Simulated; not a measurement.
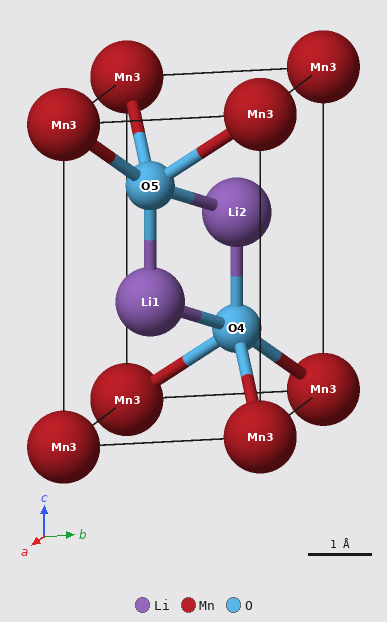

Figure 1. The input geometry of run A (ball-and-stick view of the cell of the calculation, seen slightly off an axis; atoms are numbered from 1 in the order of the input).

## Two runs on Li₂MnO₂

System: Li₂MnO₂ (P-3m1, 5 atoms in the cell, total charge +0.5).
Method of run A: DFT PBE+U, scalar-relativistic, plane waves, PAW, Ueff = 3.9 eV on Mn d, spin-polarised.

The structure derives from an entry of the Crystallography Open Database. Text and figures count atoms from 1; the logs count them from 0 in places.

The input, run A:
```yaml
crystal:
  lattice:
    - [3.195, 0.0, 0.0]
    - [-1.5975, 2.7669511651, 0.0]
    - [0.0, 0.0, 5.303]
  atoms:
    - { symbol: Li, position: [0.6666666667, 0.3333333333, 0.391] }
    - { symbol: Li, position: [0.3333333333, 0.6666666667, 0.609] }
    - { symbol: Mn, position: [0.0, 0.0, 0.0], spin: 4.3 }
    - { symbol: O, position: [0.3333333333, 0.6666666667, 0.249], spin: 0.08 }
    - { symbol: O, position: [0.6666666667, 0.3333333333, 0.751], spin: 0.08 }
magnetization:
  spin_polarized: true
total_charge: 0.5
basis:
  ecutwfc: 420
  fft_grid_basis: typed
kpoints:
  mp_grid: { grid: [9, 9, 6] }
hamiltonian:
  xc: pbe
  hubbard: { sites: [{ species: Mn, l: d, u_eff: 3.9 }] }
  pseudopotentials: { kind: paw }
scf:
  occupations: { method: gaussian, width: 0.05 }
output:
  forces: true
  stress: true
  eigenvalues: true
  bader: true
  write_density: true
  volumetric_format: npy
  populations: true
```

Launched with:
```bash
dft run input.yaml --threads 2 --pin off --max-ram 4096MiB --backend cpu --events-out ev --progress --plain --runs-dir out
```

Hardware: 2 threads of Arm Neoverse N1, 98 GiB of memory available, shared host.

Output, shortened to warnings, some set-up lines, iterations and results (run A):
```
Basis set: ecut = 420 eV, 917 PW (Γ), exchange–correlation on 48×48×72 points (8 copies of the dense FFT grid, shifted against one another)
Symmetry: 12 space group operations
k-points: 62 of 486
Initial density: superposition of atomic densities (chi_scale 0.1, normalization cell, long waves kept (reshape's long-wave potential 0.19 eV rms))
[...]
SCF iter   1: F=—  HF=-5455.306924 eV  |F-HF|=—  |Δ(HF+E_count)|=         —  Δρ=3.16e-1 (↑1.59e-1 ↓3.16e-1)  dr2=1.07e2  dr2_m=3.22e0  M=2.593 μB ∫|m|=2.593 μB  β_m=0.30  …
SCF iter   2: F=—  HF=-5449.251629 eV  |F-HF|=—  |Δ(HF+E_count)|=    6.06e0  Δρ=8.80e-2 (↑5.53e-2 ↓8.80e-2)  dr2=6.06e0  dr2_m=7.67e-1  M=4.500 μB ∫|m|=4.506 μB  β_m=0.30  …
SCF iter   3: F=—  HF=-5448.648088 eV  |F-HF|=—  |Δ(HF+E_count)|=   6.04e-1  Δρ=5.31e-2 (↑3.74e-2 ↓5.31e-2)  dr2=1.37e0  dr2_m=5.99e-1  M=4.500 μB ∫|m|=4.578 μB  β_m=0.30  …
SCF iter   4: F=—  HF=-5448.793224 eV  |F-HF|=—  |Δ(HF+E_count)|=   1.45e-1  Δρ=4.24e-2 (↑4.24e-2 ↓2.68e-2)  dr2=2.84e-1  dr2_m=4.47e-1  M=4.500 μB ∫|m|=4.674 μB  β_m=0.30  …
SCF iter   5: F=—  HF=-5448.953037 eV  |F-HF|=—  |Δ(HF+E_count)|=   1.60e-1  Δρ=2.71e-2 (↑1.17e-2 ↓2.71e-2)  dr2=1.57e-1  dr2_m=1.46e-1  M=4.500 μB ∫|m|=4.655 μB  β_m=0.30  …
[... 11 lines ...]
SCF iter   1: F=—  HF=-5449.055583 eV  |F-HF|=—  |Δ(HF+E_count)|=         —  Δρ=2.28e-6 (↑2.28e-6 ↓1.59e-6)  dr2=1.23e-8  dr2_m=8.17e-10  M=4.500 μB ∫|m|=4.838 μB  …
SCF iter   2: F=—  HF=-5449.055588 eV  |F-HF|=—  |Δ(HF+E_count)|=   5.62e-6  Δρ=6.26e-4 (↑6.26e-4 ↓2.28e-4)  dr2=2.62e-4  dr2_m=2.22e-5  M=4.500 μB ∫|m|=4.839 μB  …
SCF iter   3: F=—  HF=-5449.055582 eV  |F-HF|=—  |Δ(HF+E_count)|=   6.45e-6  Δρ=7.38e-5 (↑7.38e-5 ↓2.02e-5)  dr2=2.67e-6  dr2_m=4.07e-7  M=4.500 μB ∫|m|=4.838 μB  …
SCF iter   4: F=—  HF=-5449.055583 eV  |F-HF|=—  |Δ(HF+E_count)|=   8.47e-7  Δρ=8.42e-6 (↑8.42e-6 ↓3.65e-6)  dr2=7.75e-8  dr2_m=3.60e-9  M=4.500 μB ∫|m|=4.838 μB  …
SCF iter   5: F=-5449.055583 eV  HF=-5449.055583 eV  |F-HF|=6.37e-11  |Δ(HF+E_count)|=   1.43e-8  Δρ=1.92e-6 (↑1.92e-6 ↓4.03e-7)  dr2=5.94e-10  dr2_m=4.26e-10  M=4.500 μB …
an SCF along what the orbitals of the run's state read of its open shells (or to have them read: on a GPU, or by another smearing), with 8 of the crystal's symmetry operations given up (140 k-points in place of 62), reached no lower state that the run goes on to. This is no proof of a minimum
SCF converged after 15 iterations
Magnetization: 4.5000 μB (18.5000 up, 14.0000 down)
Absolute magnetization: 4.8415 μB (∫|ρ↑−ρ↓|, with the PAW one-centre terms)
Spin contamination: 0.2096 ħ² per cell (⟨S²⟩ above its minimum at these occupations)
Per-site moments (μB) at R_I (Å): [(0.0021199974568780447, 0.7874954999999999), (0.0021199974568777953, 0.7874955), (4.174540380958318, 0.9357710724086443), (-0.06965021373562393, 0.7874955), (-0.06965021373562366, 0.7874954999999999)]
Free energy (F): -5449.055583 eV
Harris-Foulkes:  -5449.055583 eV  (|F-HF|=6.53e-9)
Internal energy: -5449.049864 eV  (E = F + TS)
E sigma→0 (E₀):  -5449.052723 eV
Entropy (-TS):   -0.005719 eV (-1.144 meV/atom)
Fermi energy:    7.174176 eV
--- Per-component energies (eV) ---
  E_band       = -488.987290
  E_kinetic    = 685.551943
  E_local      = -3257.883468  (includes V_loc(G=0)·N_el)
  E_nonlocal   = 280.396280
  E_hartree    = 1283.497692
  E_xc         = -276.971720
  E_vxc        = -353.793007  (∫ρ·V_xc dr)
  E_hubbard    = 0.777343  (on-site DFT+U / exact-exchange correction)
  E_vhub       = -8.443560  (the Hubbard potential's part of the band-sum identity)
  E_paw        = -1662.706424  (= ΣΔE_a)
  E_vpaw       = -401.813730  (= ΣTr[D̂ρ^β])
  E_aug_tail   = 0.004878  (compensation charges beyond the density's cutoff)
  E_ewald      = -2501.716387
  E_smearing   = -0.005719  (= −TS)
  E_closure    = 0.000000  (closes the sum)
  E_deformation_potential = 9.220395  (in the stress; not in F)
  Σ components = -5449.055583   (vs F -5449.055583, Δ=0.00e0)
--- Forces (eV/Å), atoms counted from 1 ---
  atom   1  Li     0.00000000    -0.00000000    -0.74096775
  atom   2  Li     0.00000000     0.00000000     0.74096775
  atom   3  Mn    -0.00000000    -0.00000000     0.00000000
  atom   4  O      0.00000000    -0.00000000    -0.80935292
  atom   5  O      0.00000000     0.00000000     0.80935292
  max |Σ_I F_I| component: 2.22e-16 eV/Å
--- Stress (GPa, compression-positive) ---
       10.340572      -0.000000       0.000000
       -0.000000      10.340572      -0.000000
       -0.000000      -0.000000       8.527942
  P = ⅓ Tr σ = 9.7364 GPa (97.364 kbar)
Occupation matrices written to [file]
--- Löwdin populations: 5 sites ---
  site symbol       q [e]    m [muB]
     0     Li      2.2717     0.0102
     1     Li      2.2717     0.0102
     2     Mn     13.5967     4.6031
     3      O      7.0607    -0.0735
[...]
```

For run B the input was changed thus:
```diff
-    - { symbol: O, position: [0.6666666667, 0.3333333333, 0.751], spin: 0.08 }
+    - { symbol: O, position: [0.6461200466, 0.3136988086, 0.7654517846], spin: 0.08 }
-total_charge: 0.5
```

How does run B compare with run A?

The total energies belong to different systems, so their difference says nothing on which is more stable or more accurate. A gap of 2.34 eV opens on the mesh, where run A has none. The net moment of the cell goes from 4.50 to 5.00 μB. The pressure goes from 9.74 to 2.96 GPa. The largest force goes from 0.809 to 0.982 eV/Å. A charged cell is computed with a uniform neutralising background, so its energy and pressure depend on the cell and aren't those of a real crystal. The irreducible k-points go from 62 to 244.

Output, shortened to warnings, some set-up lines, iterations and results (run B):
```
Basis set: ecut = 420 eV, 917 PW (Γ), exchange–correlation on 48×48×72 points (8 copies of the dense FFT grid, shifted against one another)
Symmetry: 1 space group operations
k-points: 244 of 486 (time reversal used)
Initial density: superposition of atomic densities (chi_scale 0.1, normalization cell, long waves kept (reshape's long-wave potential 0.16 eV rms))
[...]
SCF iter   1: F=—  HF=-5447.696439 eV  |F-HF|=—  |Δ(HF+E_count)|=         —  Δρ=1.15e-1 (↑1.15e-1 ↓8.15e-2)  dr2=1.35e1  dr2_m=4.04e-1  M=5.000 μB ∫|m|=5.000 μB  β_m=1.00  …
SCF iter   2: F=—  HF=-5445.315019 eV  |F-HF|=—  |Δ(HF+E_count)|=    2.38e0  Δρ=5.23e-2 (↑5.23e-2 ↓2.19e-2)  dr2=1.27e0  dr2_m=3.63e-1  M=5.000 μB ∫|m|=5.000 μB  β_m=0.30  …
SCF iter   3: F=—  HF=-5445.193997 eV  |F-HF|=—  |Δ(HF+E_count)|=   1.21e-1  Δρ=2.82e-2 (↑2.82e-2 ↓1.86e-2)  dr2=3.93e-1  dr2_m=1.58e-1  M=5.000 μB ∫|m|=5.000 μB  β_m=0.30  …
SCF iter   4: F=—  HF=-5445.212373 eV  |F-HF|=—  |Δ(HF+E_count)|=   1.84e-2  Δρ=1.52e-2 (↑1.29e-2 ↓1.52e-2)  dr2=5.30e-2  dr2_m=6.54e-2  M=5.000 μB ∫|m|=5.000 μB  β_m=0.30  …
SCF iter   5: F=—  HF=-5445.278754 eV  |F-HF|=—  |Δ(HF+E_count)|=   6.64e-2  Δρ=1.03e-2 (↑1.03e-2 ↓1.00e-2)  dr2=2.87e-3  dr2_m=4.32e-2  M=5.000 μB ∫|m|=5.001 μB  β_m=0.30  …
SCF iter   6: F=—  HF=-5445.297905 eV  |F-HF|=—  |Δ(HF+E_count)|=   1.92e-2  Δρ=7.70e-3 (↑6.65e-3 ↓7.70e-3)  dr2=2.34e-3  dr2_m=2.18e-2  M=5.000 μB ∫|m|=5.001 μB  β_m=0.62  …
SCF iter   7: F=—  HF=-5445.323086 eV  |F-HF|=—  |Δ(HF+E_count)|=   2.52e-2  Δρ=1.96e-3 (↑1.96e-3 ↓9.51e-4)  dr2=6.99e-4  dr2_m=6.91e-4  M=5.000 μB ∫|m|=5.001 μB  β_m=0.61  …
SCF iter   8: F=—  HF=-5445.323504 eV  |F-HF|=—  |Δ(HF+E_count)|=   4.17e-4  Δρ=5.94e-4 (↑3.61e-4 ↓5.94e-4)  dr2=1.34e-4  dr2_m=8.07e-5  M=5.000 μB ∫|m|=5.001 μB  β_m=0.77  …
SCF iter   9: F=—  HF=-5445.323629 eV  |F-HF|=—  |Δ(HF+E_count)|=   1.25e-4  Δρ=3.12e-4 (↑3.12e-4 ↓1.25e-4)  dr2=5.10e-5  dr2_m=6.81e-6  M=5.000 μB ∫|m|=5.001 μB  β_m=0.75  …
SCF iter  10: F=—  HF=-5445.323640 eV  |F-HF|=—  |Δ(HF+E_count)|=   1.09e-5  Δρ=3.34e-5 (↑2.76e-5 ↓3.34e-5)  dr2=2.24e-6  dr2_m=7.79e-8  M=5.000 μB ∫|m|=5.001 μB  β_m=0.88  …
SCF iter  11: F=—  HF=-5445.323642 eV  |F-HF|=—  |Δ(HF+E_count)|=   2.21e-6  Δρ=1.27e-5 (↑1.27e-5 ↓1.08e-5)  dr2=3.02e-7  dr2_m=4.32e-9  M=5.000 μB ∫|m|=5.001 μB  β_m=0.94  …
SCF iter  12: F=-5445.323642 eV  HF=-5445.323642 eV  |F-HF|=3.80e-8  |Δ(HF+E_count)|=   2.89e-7  Δρ=6.72e-6 (↑6.72e-6 ↓6.09e-6)  dr2=5.72e-8  dr2_m=1.59e-9  M=5.000 μB …
SCF iter  13: F=-5445.323642 eV  HF=-5445.323642 eV  |F-HF|=8.10e-9  |Δ(HF+E_count)|=   2.86e-9  Δρ=3.37e-6 (↑3.37e-6 ↓3.02e-6)  dr2=1.28e-8  dr2_m=6.82e-10  M=5.000 μB …
SCF 1 converged in 13 iterations: F = -5445.323642 eV  dr2 = 1.28e-8
SCF converged after 13 iterations
an eigenvalue changed by more than its tolerance at an iteration that met the thresholds in force, so the SCF went on 1 time: the last check found none over its tolerance
Magnetization: 5.0000 μB (19.0000 up, 14.0000 down)
Absolute magnetization: 5.0006 μB (∫|ρ↑−ρ↓|, with the PAW one-centre terms)
Spin contamination: 0.0054 ħ² per cell (⟨S²⟩ above its minimum at these occupations)
Per-site moments (μB) at R_I (Å): [(0.0050902072918942295, 0.8195371072240247), (0.004651368763863635, 0.7874955), (4.221159310538657, 0.8984665261303626), (0.07976768854549923, 0.7874955), (0.0865725677016096, 0.8140699748209361)]
Free energy (F): -5445.323642 eV
Harris-Foulkes:  -5445.323642 eV  (|F-HF|=8.10e-9)
Internal energy: -5445.323642 eV  (E = F + TS)
E sigma→0 (E₀):  -5445.323642 eV
Fermi energy:    9.081533 eV
--- Per-component energies (eV) ---
  E_band       = -473.347901
  E_kinetic    = 695.996212
  E_local      = -3312.081738  (includes V_loc(G=0)·N_el)
  E_nonlocal   = 285.317184
  E_hartree    = 1317.279516
  E_xc         = -282.032634
  E_vxc        = -360.483281  (∫ρ·V_xc dr)
  E_hubbard    = 0.525075  (on-site DFT+U / exact-exchange correction)
  E_vhub       = -9.209428  (the Hubbard potential's part of the band-sum identity)
  E_paw        = -1666.458081  (= ΣΔE_a)
  E_vpaw       = -407.448500  (= ΣTr[D̂ρ^β])
  E_aug_tail   = 0.004944  (compensation charges beyond the density's cutoff)
  E_ewald      = -2483.874120
  E_smearing   = -0.000000  (= −TS)
  E_closure    = 0.000000  (closes the sum)
  Σ components = -5445.323642   (vs F -5445.323642, Δ=0.00e0)
--- Forces (eV/Å), atoms counted from 1 ---
  atom   1  Li    -0.01976810    -0.03104429    -0.81124073
  atom   2  Li    -0.03984405    -0.08785393     0.97736096
  atom   3  Mn    -0.07001854    -0.08368877     0.22108189
  atom   4  O     -0.01161538    -0.02335369     0.55290649
  atom   5  O      0.14124377     0.22593685    -0.94015433
  max |Σ_I F_I| component: 4.57e-5 eV/Å
--- Stress (GPa, compression-positive) ---
        3.843761      -0.013854      -0.090488
       -0.013855       4.036744       0.019487
       -0.090488       0.019475       0.985042
  P = ⅓ Tr σ = 2.9552 GPa (29.552 kbar)
Occupation matrices written to [file]
--- Löwdin populations: 5 sites ---
  site symbol       q [e]    m [muB]
     0     Li      2.2985     0.0081
     1     Li      2.2969     0.0087
     2     Mn     13.7334     4.7308
     3      O      7.1998     0.1089
     4      O      7.1866     0.1207
  spilling = 0.008630 (of n_electrons = 33.000000)
--- Bader charges: 5 sites ---
  site symbol  charge [e]  shift [e]    m [muB]
     0     Li      0.8555     0.0009     0.0047
     1     Li      0.8556     0.0009     0.0050
[...]
```

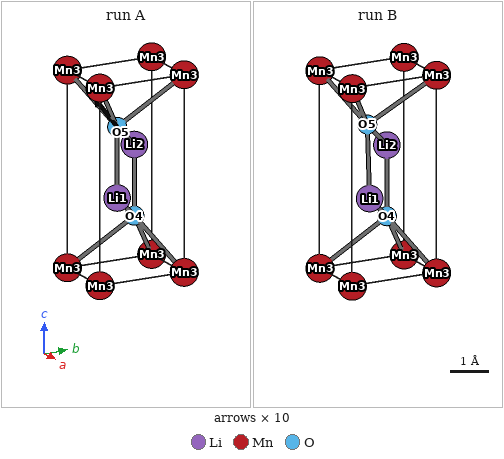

Figure 2. The two input geometries at one scale (ball-and-stick view of the cell of the calculation, seen slightly off an axis). The black arrows on the first give the shifts of the atoms relative to the cell, magnified 10 times. The largest move is that of O5, 0.10 Å. Li and Mn stay in place. The cell doesn't change. Among the contacts that change: Mn3–O5 2.269 → 2.178 Å, Li2–O5 1.992 → 2.075 Å, Li1–O5 1.909 → 1.987 Å.

The two runs side by side:

| quantity | run A | run B |
| --- | --- | --- |
| outcome | converged | converged |
| free energy per atom (eV) | −1089.8111 | −1089.0647 |
| energy per atom, smearing taken to zero (eV) | −1089.8105 | −1089.0647 |
| gap on the mesh (eV) | 0.00 | 2.34 |
| net moment of the cell (μB) | 4.50 | 5.00 |
| absolute moment of the cell (μB) | 4.84 | 5.00 |
| pressure (GPa) | 9.74 | 2.96 |
| largest force (eV/Å) | 0.809 | 0.982 |
| irreducible k-points | 62 | 244 |
| plane waves at Γ | 917 | 917 |
| SCF iterations | – | 13 |
| wall time (shared host) | 99 s | 2 min |
